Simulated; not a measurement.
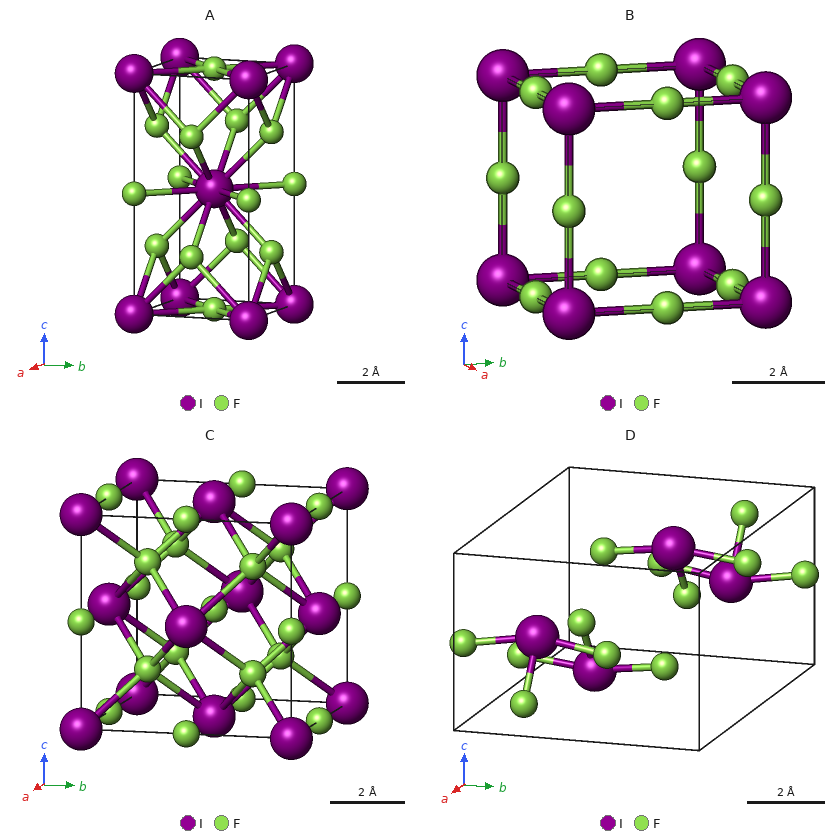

Four structures of IF3, each relaxed to rest (conventional cells in solid outline, small ones repeated, each panel with its own scale). Method: DFT PBE, scalar-relativistic, plane waves, PAW, without spin polarisation.

**Give the type and space group of each panel.**

A: 8 atoms a cell on a body-centred tetragonal lattice, I4/mmm; B: ReO₃ type, Pm-3m; C: D0₃ (BiF₃ or Fe₃Al type), Fm-3m; D: 16 atoms a cell on a primitive orthorhombic lattice, Pnma.

**Which of these is lowest in energy, and how far above it do the others lie?**

D, then B (+312 meV/atom), A (+805 meV/atom) and C (+898 meV/atom), energies at zero smearing.

**Collect the results in a table.**

| panel | structure | E − E(lowest) (meV/atom) | volume (Å³/atom) | gap (eV) |
| --- | --- | --- | --- | --- |
| D | Pnma | 0 | 19.6 | 2.29 |
| B | Pm-3m | 312 | 23.5 | metal |
| A | I4/mmm | 805 | 12.5 | metal |
| C | Fm-3m | 898 | 12.8 | metal |

Some of these may be structure types tried for this composition rather than known phases, and the most stable form need not be among them. Gaps are taken on the k-mesh, the band path or extra points of each run.

Cost: 4 timed runs behind this (PBE cell relaxation; inputs of 4 to 16 atoms) took 6.9 s to 3.5 min of wall time each, on one thread of Arm Neoverse V1 or Intel Xeon 6975P-C (Granite Rapids). The hosts were shared with other jobs. The program was a development build.
